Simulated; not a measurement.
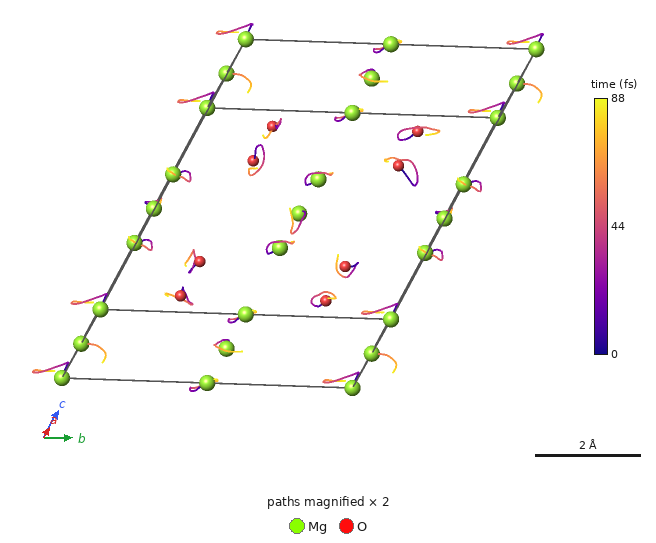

Molecular dynamics of a 16-atom cell of MgO (set up in Fm-3m), 88 fs long. Lines trace each atom's path, coloured by time; spheres stand at the starting positions. The excursions are magnified 2 times. Seen from a free direction in the reduced simulation cell.

Method: DFT PBE, scalar-relativistic, plane waves, PAW. Set-up: plane-wave cutoff 420 eV; k-point mesh 2 × 2 × 2; Fermi-Dirac smearing 0.0689 eV; volume 1.02 times that of the reference cell; Langevin thermostat (NVT); set temperature 800 K; time step 2 fs; friction 0.02 per fs.

**Describe the motion.**

Root-mean-square distances from the starting positions over the second half, with the common drift of all atoms taken out: Mg 0.16 Å, O 0.14 Å. The run lasts only 88 fs, too short to tell vibration from diffusion.

The run took roughly 3 core-minutes on a shared host.
